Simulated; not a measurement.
# CuO: band-structure calculation

The run: band-structure calculation of CuO (4 atoms in the cell). Method and program: DFT PBE without spin polarisation, scalar-relativistic, plane waves, PAW, no spin polarisation.

The structure derives from an entry of the Crystallography Open Database.

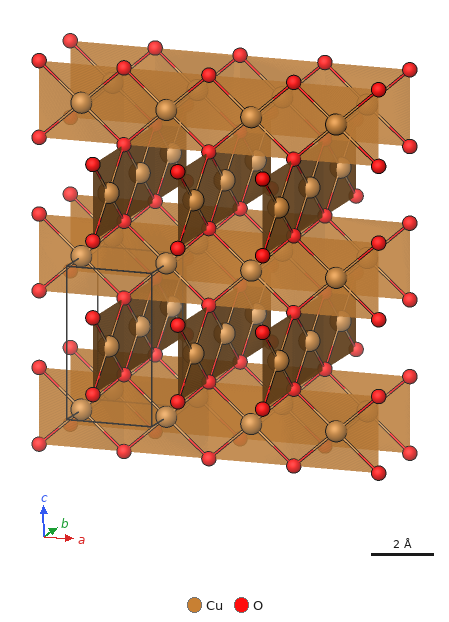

*The structure as given in the input (polyhedral view of the cell of the calculation, repeated 3 × 2 × 2, seen slightly off an axis; polyhedra are completed across the faces of the cell).*

### Results in brief

- outcome: converged
- space group (tolerance 0.01 Å): Cccm (66)
- electrons treated: 50
- free energy: −14382.5651 eV
- Fermi energy: 10.693 eV
- gap on the k-point mesh: none (metallic)
- pressure: 0.00 GPa
- largest force (length of the vector): under 0.001 eV/Å
- hardware: 1 thread of Intel Xeon (Granite Rapids), 128 GiB of memory available, shared host
- wall time: 72 s
- peak memory: 1.2 GiB

The run has no spin polarisation, so a magnetic state may lie lower.

### Input file
```yaml
crystal:
  lattice:
    - [2.0818000275, -2.0813769727, 0.1648791917]
    - [2.0818000275, 2.0813769727, 0.1648791917]
    - [-0.408293902, 0.0, 5.1356338143]
  atoms:
    - { symbol: Cu, position: [-0.00575, 0.49425, 0.00185] }
    - { symbol: Cu, position: [0.49425, -0.00575, 0.50185] }
    - { symbol: O, position: [0.4943316217, 0.4941683783, 0.25185] }
    - { symbol: O, position: [0.4941683783, 0.4943316217, 0.75185] }
basis:
  ecutwfc: 420
  ecutrho_ratio: 4
kpoints:
  mp_grid: { grid: [12, 12, 8] }
  band_path:
    path:
      - [[0.0, 0.0, 0.0], [-0.49834066, 0.49834066, 0.0]]
      - [[-0.50165934, -0.49834066, 0.0], [-0.5, -0.5, 0.0], [0.0, 0.0, 0.0], [-0.5, -0.5, 0.5], [-0.50171973, -0.49828027, 0.5]]
      - [[-0.49828027, 0.49828027, 0.5], [0.0, 0.0, 0.5], [0.0, 0.0, 0.0]]
      - [[-0.5, 0.0, 0.5], [0.0, 0.0, 0.0], [-0.5, 0.0, 0.0]]
    npoints: 14
hamiltonian:
  xc: pbe
scf:
  occupations: { method: gaussian, width: 0.05 }
  n_extra_bands: 16
output:
  forces: true
  stress: true
  eigenvalues: true
  populations: true
  dos: { projected: true, de: 0.02, nscf_kmesh: { grid: [18, 18, 12] } }
  bader: true
```

Launch command:
```bash
dft run input.yaml --threads 1 --pin off --max-ram 2560MiB --backend cpu --events-out ev --progress --plain --runs-dir out
```

### Log
```
scf.n_extra_bands = 16 over 25 filled bands (N_el = 50.0): the run solves 41 bands
Engine: dft, x86_64-unknown-linux-gnu
Pseudopotentials: kind: paw
Pseudopotential: Cu, paw, valence charge 19, recommended cutoff 420 eV (normal), Cu.paw
Pseudopotential: O, paw, valence charge 6, recommended cutoff 420 eV (normal), O.paw
Functional definition: PBE
  parameter kappa = 0.804
  parameter beta = 0.06672455060314922
  exchange = pbe_x(kappa = kappa, mu = beta*pi^2/3)
  correlation = pbe_c(beta = beta)
Crystal: 4 atoms, lattice volume = 44.786 Å³
Basis set: ecut = 420 eV, 845 PW (Γ), exchange–correlation on 40×40×72 points (8 copies of the dense FFT grid, shifted against one another)
Bands: 41, of which v1, the nominal top of the filled ones, is band 25 counted from 1 (24 counted from 0)
Symmetry: 4 space group operations
Space group: C2/c (ITA 15), of the structure as read, at distance tolerance 3.6e-5 Å
k-points: 320 of 1152
Non-local potential: Cu, projectors of the file, l = 0: 3, l = 1: 2, l = 2: 3, l = 3: 1
Non-local potential: O, projectors of the file, l = 0: 2, l = 1: 2, l = 2: 1
PAW form: soft (Blöchl's): semilocal exchange-correlation on the pseudo side does not see the compensation charge
PAW one-centre angular grid: Cu, 590 points (default); XC on 64 Gauss nodes
PAW one-centre angular grid: O, 110 points (default); XC on 64 Gauss nodes
Initial density: superposition of atomic densities (neutral atoms: chi_scale 0, normalization atom), corrected by the library's trained network
Initial wavefunctions: pseudopotential atomic-orbital guess
Functional: x = pbe(κ = 0.804, μ = 0.2195149727645171), c = pbe(β = 0.06672455060314922)
SCF iter   1: F=—  HF=-14382.565760 eV  |F-HF|=—  |Δ(HF+E_count)|=         —  Δρ=5.75e-3  dr2=4.79e-3  ethr=1.77e-3  ⟨swp⟩=5.3  Hψ=51227  notcnv=0  defer=888
preconditioner: auto → LDOS  [metal: Δε(μ)=0.002 eV  Ē_g=19.471 eV  σ=0.050 eV  W_gap=0.02  n_scr=16 (ndim 8)  ℏωp=32.4 eV  f_vac=0.051  D(μ)=3.02/eV (n_scr^D=36)  β→1.0]
SCF iter   2: F=—  HF=-14382.565313 eV  |F-HF|=—  |Δ(HF+E_count)|=   4.47e-4  Δρ=1.71e-3  dr2=4.71e-4  ethr=9.57e-6  ⟨swp⟩=2.0  Hψ=20926  notcnv=0  defer=2059
SCF iter   3: F=—  HF=-14382.565223 eV  |F-HF|=—  |Δ(HF+E_count)|=   9.01e-5  Δρ=6.05e-4  dr2=9.98e-5  ethr=9.42e-7  ⟨swp⟩=2.0  Hψ=15552  notcnv=0  defer=2059
SCF iter   4: F=—  HF=-14382.565097 eV  |F-HF|=—  |Δ(HF+E_count)|=   1.26e-4  Δρ=5.11e-4  dr2=7.79e-5  ethr=2.00e-7  ⟨swp⟩=2.0  Hψ=17700  notcnv=0  defer=2059
SCF iter   5: F=—  HF=-14382.565090 eV  |F-HF|=—  |Δ(HF+E_count)|=   7.27e-6  Δρ=3.55e-4  dr2=3.54e-5  ethr=1.56e-7  ⟨swp⟩=1.0  Hψ=10093  notcnv=0  defer=2059
SCF iter   6: F=—  HF=-14382.565084 eV  |F-HF|=—  |Δ(HF+E_count)|=   6.00e-6  Δρ=1.21e-4  dr2=3.93e-6  ethr=7.08e-8  ⟨swp⟩=2.2  Hψ=13026  notcnv=0  defer=2059
SCF iter   7: F=—  HF=-14382.565083 eV  |F-HF|=—  |Δ(HF+E_count)|=   6.43e-7  Δρ=2.38e-5  dr2=1.80e-7  ethr=7.85e-9  ⟨swp⟩=2.3  Hψ=12788  notcnv=0  defer=2059
SCF iter   8: F=-14382.565083 eV  HF=-14382.565083 eV  |F-HF|=1.23e-9  |Δ(HF+E_count)|=   3.15e-8  Δρ=2.79e-6  dr2=2.08e-9  ethr=2.00e-10  ⟨swp⟩=9.6  Hψ=59660  notcnv=0
SCF 1 converged in 8 iterations: F = -14382.565083 eV  dr2 = 2.08e-9
  greatest PAW one-centre occupation: 1.000 electrons in one spin orbital (limit 2), on the Cu atom at site 1 (counted from 0), in its partial waves of l = 0
NSCF: frozen V_eff on 130 k-points
NSCF: frozen V_eff on 1037 k-points
SCF converged after 8 iterations
Free energy (F): -14382.565083 eV
Harris-Foulkes:  -14382.565083 eV  (|F-HF|=1.23e-9)
Internal energy: -14382.561249 eV  (E = F + TS)
E sigma→0 (E₀):  -14382.563166 eV
Entropy (-TS):   -0.003834 eV (-0.959 meV/atom)
Fermi energy:    10.693461 eV
--- Per-component energies (eV) ---
  E_band       = -934.297062
  E_kinetic    = 941.025619
  E_local      = -10195.434938  (includes V_loc(G=0)·N_el)
  E_nonlocal   = 876.007912
  E_hartree    = 4412.756171
  E_xc         = -323.252033
  E_vxc        = -414.864098  (∫ρ·V_xc dr)
  E_paw        = -3637.425191  (= ΣΔE_a)
  E_vpaw       = -966.544751  (= ΣTr[D̂ρ^β])
  E_aug_tail   = 0.005494  (compensation charges beyond the density's cutoff)
  E_ewald      = -6456.244283
  E_smearing   = -0.003834  (= −TS)
  E_closure    = 0.000000  (closes the sum)
  Σ components = -14382.565083   (vs F -14382.565083, Δ=0.00e0)
--- Forces (eV/Å), atoms counted from 1 ---
  atom   1  Cu    -0.00000000     0.00000000    -0.00000000
  atom   2  Cu    -0.00000000     0.00000000    -0.00000000
  atom   3  O     -0.00000000     0.00007250     0.00000000
  atom   4  O      0.00000000    -0.00007250    -0.00000000
  max |Σ_I F_I| component: 1.76e-24 eV/Å
--- Stress (GPa, compression-positive) ---
       -0.022528      -0.000000       0.001200
       -0.000000       0.030256      -0.000000
        0.001200      -0.000000       0.000487
  P = ⅓ Tr σ = 0.0027 GPa (0.027 kbar)
--- Band table (eV; the first three rows and the last of 320) ---
  k-point 0: bands = ["-102.0041", "-102.0038", "-59.4988", "-59.4988", "-59.4635", "-59.4582", "-59.1612", "-59.1611", "-9.0798", "-7.7768", "2.6288", "5.2877", "5.2945", "6.9960", "7.2272", "7.2277", "7.4456", "7.7403", "8.2334", "8.3234", "8.3262", "8.3416", "8.4319", "8.8008", "11.3515", "11.3594", "12.0380", "16.7208", "17.9009", "23.7973", "25.0172", "25.0209", "25.3357", "26.3927", "26.4463", "26.5170", "31.3004", "32.4443", "34.7977", "34.8225", "35.1871"]
  k-point 1: bands = ["-102.0041", "-102.0038", "-59.4988", "-59.4988", "-59.4633", "-59.4584", "-59.1612", "-59.1612", "-9.0384", "-7.8375", "2.7822", "5.2931", "5.2995", "6.9901", "7.1476", "7.1477", "7.4286", "7.4461", "8.2893", "8.3451", "8.4284", "8.4504", "8.4534", "8.7625", "11.2847", "11.2922", "12.2606", "16.2195", "18.5364", "23.8478", "25.0858", "25.0961", "25.0977", "26.3781", "26.3810", "26.4316", "31.0871", "32.8039", "34.5407", "35.1821", "35.2655"]
  k-point 2: bands = ["-102.0040", "-102.0038", "-59.4988", "-59.4988", "-59.4627", "-59.4590", "-59.1612", "-59.1612", "-8.9178", "-8.0041", "3.2218", "5.3065", "5.3115", "6.5490", "6.9951", "6.9953", "7.1881", "7.4421", "8.3352", "8.3548", "8.4186", "8.6620", "8.7322", "8.7354", "11.1077", "11.1142", "12.7918", "15.4817", "19.6536", "24.0033", "24.4328", "25.2984", "25.2995", "25.9033", "26.3388", "26.3817", "30.9964", "33.7637", "33.8789", "35.2176", "35.3027"]
  k-point 319: bands = ["-102.0029", "-102.0029", "-59.5092", "-59.5092", "-59.4589", "-59.4589", "-59.1694", "-59.1694", "-7.7533", "-7.7533", "4.8892", "4.8892", "5.0164", "5.0164", "5.3244", "5.3244", "7.8313", "7.8313", "8.3591", "8.3591", "8.8024", "8.8024", "9.2856", "9.2856", "10.1773", "10.1773", "14.6488", "14.6488", "20.9858", "20.9858", "22.0403", "22.0403", "26.0626", "26.0626", "26.8592", "26.8592", "27.6929", "27.6929", "30.3287", "30.3287", "40.1992"]
--- Löwdin populations: 4 sites ---
  site symbol       q [e]
     0     Cu     18.0143
     1     Cu     18.0143
     2      O      6.8758
     3      O      6.8758
  spilling = 0.004396 (of n_electrons = 50.000000)
--- Bader charges: 4 sites ---
  site symbol  charge [e]  shift [e]
     0     Cu      0.9729     0.0062
     1     Cu      0.9729     0.0062
     2      O     -0.9730     0.0062
     3      O     -0.9729     0.0062
  estimated error of the sums over rays = 2.6e-4 e
```

### File populations.tsv
```
# site	symbol	l	j	q
# orbitals = lowdin
# n_electrons = 50.000000
# spilling = 0.004396
0	Cu	0_3S	-	1.997571
0	Cu	0_4S	-	0.598707
0	Cu	1_3P	-	5.998727
0	Cu	2_3D	-	9.419258
1	Cu	0_3S	-	1.997571
1	Cu	0_4S	-	0.598707
1	Cu	1_3P	-	5.998727
1	Cu	2_3D	-	9.419258
2	O	0_2S	-	1.860412
2	O	1_2P	-	5.015421
3	O	0_2S	-	1.860412
3	O	1_2P	-	5.015421
```

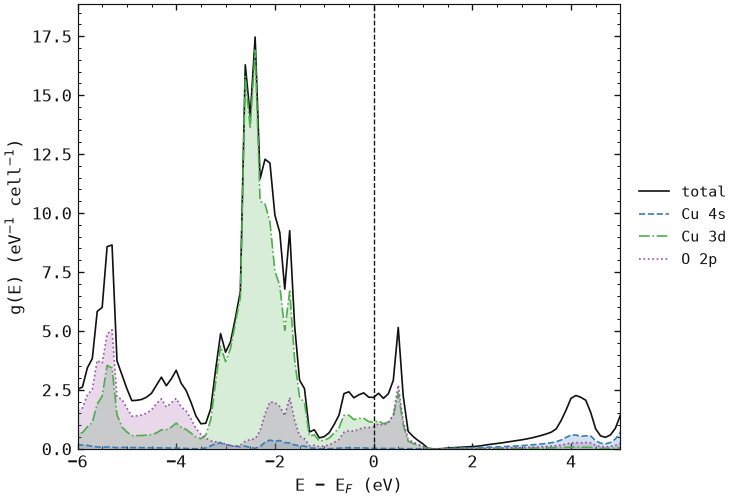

*Density of states (projected on Löwdin-orthogonalised atomic shells), with energies from the Fermi level.*

There are states at the Fermi level: a metal at this level of theory.
